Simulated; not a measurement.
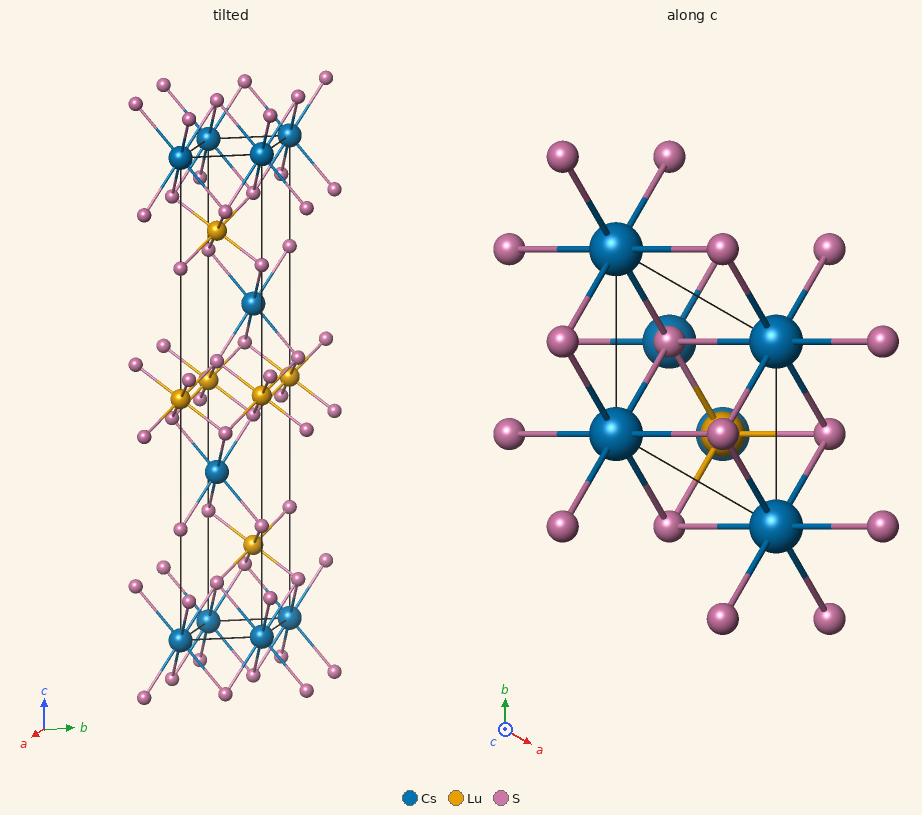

Structure drawing (ball-and-stick), viewed slightly off an axis and along the c axis. Atoms at the boundary of the conventional unit cell (the box) are drawn once for each face, edge or corner they touch. Some atoms of the next cells are drawn as well.

CsLuS₂, space group R-3m (No. 166), a = 3.771 Å, b = 3.771 Å, c = 22.729 Å, α = 90.00°, β = 90.00°, γ = 120.00°. Provenance: a structure listed in the Materials Project. The cell was then strained or its atoms displaced on purpose. A calculation with the program used it as input.

This one geometry was computed with an electronic-structure code (DFT, plane waves, PAW) at three levels of theory: r2SCAN, PBE and HSE06. It was relaxed with r2SCAN and then strained.

How does the band gap change with the level of theory?

Answer. PBE: a gap of 1.55 eV, indirect; r2SCAN: a gap of 1.92 eV, indirect; HSE06: a gap of 2.50 eV, indirect.

Collect the results in a table.

Answer.
| level | cutoff (eV) | k-mesh of the run's cell | gap (eV) | pressure (GPa) |
| --- | --- | --- | --- | --- |
| r2SCAN | 500 | 8×8×8 | 1.92 | 12.3 |
| PBE | 420 | 8×8×8 | 1.55 | 12.5 |
| HSE06 | 420 | 6×6×6 | 2.50 | 12.6 |

Gaps are taken on the k-mesh, the band path or extra points of each run.

Wall-clock times with 4 atoms in the input: PBE single point, 4.2 s; r2SCAN single point, 9.8 s; HSE06 single point, 4.2 min. They ran on 4 threads of Arm Neoverse V1. Launch command: `dft run input.yaml --threads 4 --pin off --max-ram 4608MiB --backend cpu --events-out ev --progress --plain --runs-dir out`. Each time covers all that its run computed. The hosts were shared, and the program was a development build.
